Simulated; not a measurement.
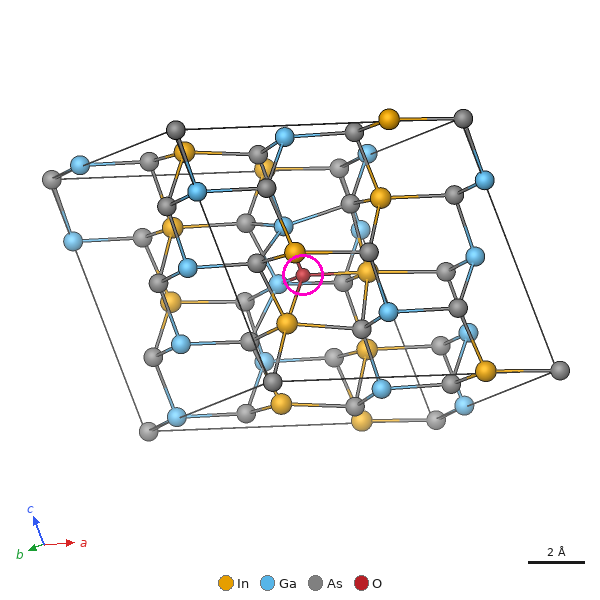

This ball-and-stick model is shown from a general direction. The lines enclose the supercell; boundary atoms appear with their images. The host is InGaAs₂, in a cell of 32 sites, and the cell is neutral. A ring marks the defect's site.

> Name the defect and give its surroundings.

An interstitial oxygen atom. It is bonded to two In and two Ga in a distorted tetrahedral arrangement (about 2.3 Å to In, 2.0 Å to Ga).

The atoms were relaxed in the host's cell with DFT PBE, scalar-relativistic, plane waves, PAW.

Cost: the PBE relaxation behind this (33 atoms in its input) took 8.9 min of wall time on 4 threads of Intel Xeon Platinum 8488C (Sapphire Rapids), with a peak memory of 4.9 GiB. The machine was shared, and the program was a development build.
